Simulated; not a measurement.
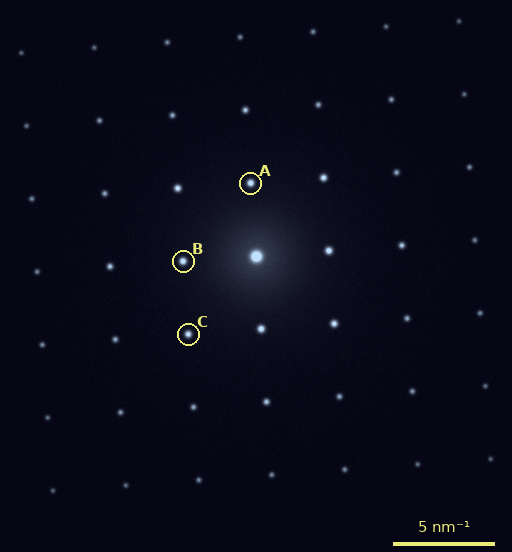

Kinematic zone-axis pattern, calculated for 200 keV electrons with B = 0.3 Å². The zone axis points towards the electron source and the pattern is seen from the source side.

Crystal: PrH2, space group Fm-3m (No. 225), a = 5.52 Å. Structure: the input geometry of an electronic-structure calculation (not necessarily at equilibrium).

```tsv
atom	site	symmetry	x	y	z
Pr	4a	m-3m	0.0000	0.0000	0.0000
H	8c	-43m	0.2500	0.7500	0.7500
```

Spot A is indexed -2 0 0 and spot B 0 -2 0.

Question: Give hkl for C.

Answer: C = −A + B = 2 -2 0 (d = 1.951 Å).

Question: Give [uvw].

Answer: The cross product of A and B is parallel to [001]; every spot obeys hu + kv + lw = 0.

Question: What are the spacings of A and B and the angle between them?

Answer: d(A) = 2.759 Å, d(B) = 2.759 Å, and the angle is 90.0°.

Cost: the calculation behind this (6 atoms in its input) took 8 s of wall time on 2 threads (processor not recorded). The program was a development build.
